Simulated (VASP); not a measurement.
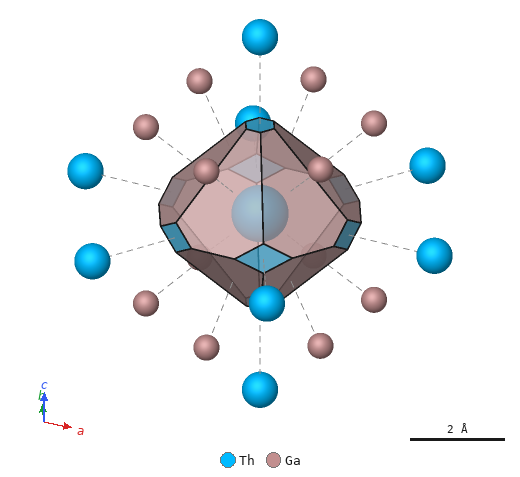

Voronoi–Dirichlet polyhedron, computed geometrically; every face belongs to one neighbour and no atomic radii are used. Central atom: Th (1a) in ThGa2; faces take the colour of the neighbour behind them. Source: coordinates from a relaxation with VASP Kohn-Sham DFT of a periodic cell, SCAN, VASP PAW PBE potentials, recommended in VASP 6.6.1.

ThGa2, space group P6/mmm (No. 191), a = 4.227 Å, b = 4.227 Å, c = 4.237 Å, α = 90.00°, β = 90.00°, γ = 120.00°

```csv
site,Wyckoff,x,y,z
Th,1a,0.0000,0.0000,0.0000
Ga,2d,0.6667,0.3333,0.5000
```

What is the volume of this Voronoi cell?

25.7 Å³, against a mean of 21.9 Å³ per atom in this structure.

Which neighbours share a face with the central atom?

12 Ga (94 % of the solid angle) and 8 Th (6 % of the solid angle).

Time and hardware: the SCAN cell relaxation behind this (3 atoms in its input) took 10 min on one MPI rank of Intel Xeon 6975P-C (Granite Rapids). Launch command: `mpirun -np 1 vasp_std > vasp.out`. The host was shared with other jobs.
